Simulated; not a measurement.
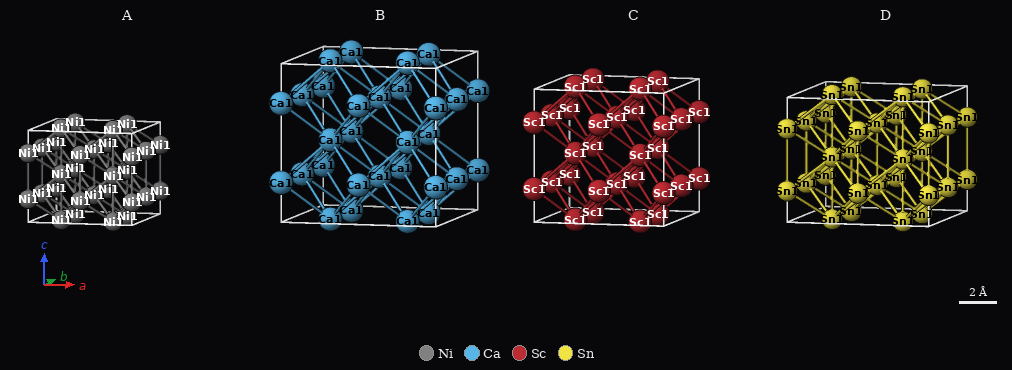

One structure type (space group I4/mmm for the parent) with different elements on its sites, each relaxed in cell and atoms to zero pressure (within 0.1 GPa). A ball-and-stick model of the conventional cell (2 times the calculation's cell), repeated to show the pattern, seen slightly off an axis. Lengths and directions refer to the drawn axes.

Computed with DFT PBE, scalar-relativistic, plane waves, PAW. Set-up: plane-wave cutoff 420 eV; occupations gaussian; smearing width 0.1 eV. The k-mesh is chosen for each cell (22×22×22, 14×14×14, 16×16×16). Spin polarisation is switched on in some of the runs only.

**Give the formulas, and rank the crystals by volume per atom, smallest first.**

A = Ni (11.0 Å³), C = Sc (24.8 Å³), D = Sn (27.8 Å³), B = Ca (42.1 Å³).

**Which have a band gap?**

Ni: metallic; Ca: metallic; Sc: metallic; Sn: metallic.

Timing: 4 of the runs behind this (PBE cell relaxation) took 5.8 s to 1.9 min of wall time each, on 1 to 4 threads of Arm Neoverse V1 (where recorded). Some hosts were shared with other jobs. The program was a development build.
